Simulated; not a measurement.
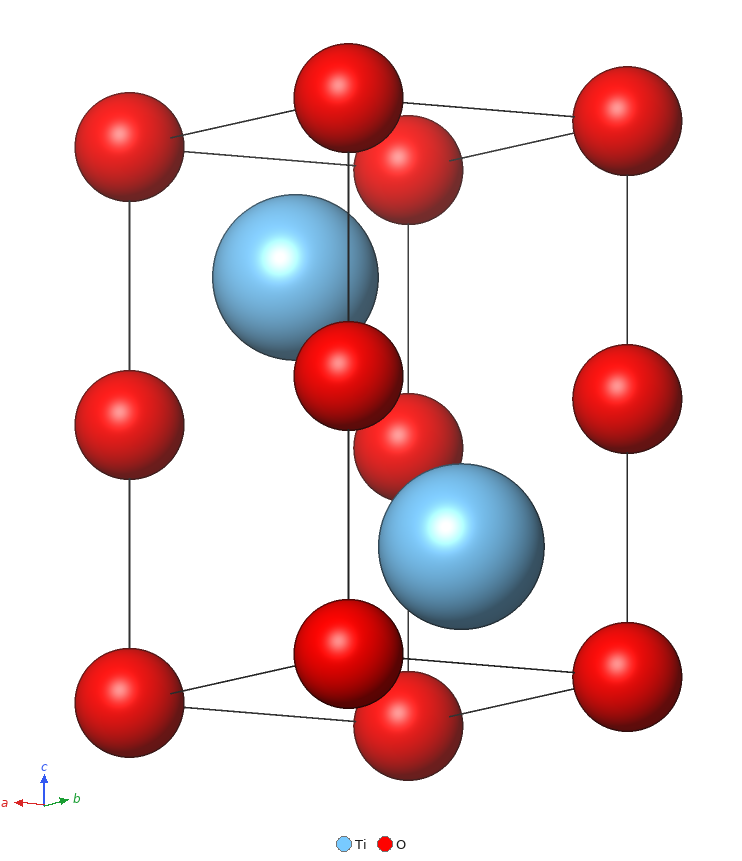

A spheres-only rendering, viewed from a general direction. The edges of the conventional unit cell are marked. Cell: a = 2.920 Å, b = 2.920 Å, c = 5.711 Å, α = 90.00°, β = 90.00°, γ = 120.00°.

What is this?

- Its composition is TiO.
- It belongs to space group P6_3/mmc (No. 194) and has a primitive hexagonal lattice.
- It belongs to the family called anti-NiAs type.
- Content of the cell: 2 Ti, 2 O (Z = 2).

Starting structure: a structure listed in the Materials Project. It was relaxed at fixed volume with DFT r2SCAN, scalar-relativistic, plane waves, PAW.

At this level of theory the cell isn't at rest (stretched, at -19 GPa), so its distances can differ from those at equilibrium, the more so the softer the solid.

Run time: the r2SCAN fixed-volume relaxation behind this (4 atoms in its input) took 84 s of wall time on one thread of Arm Neoverse V1, with a peak memory of 0.57 GiB. The host was shared with other jobs. The program was a development build.
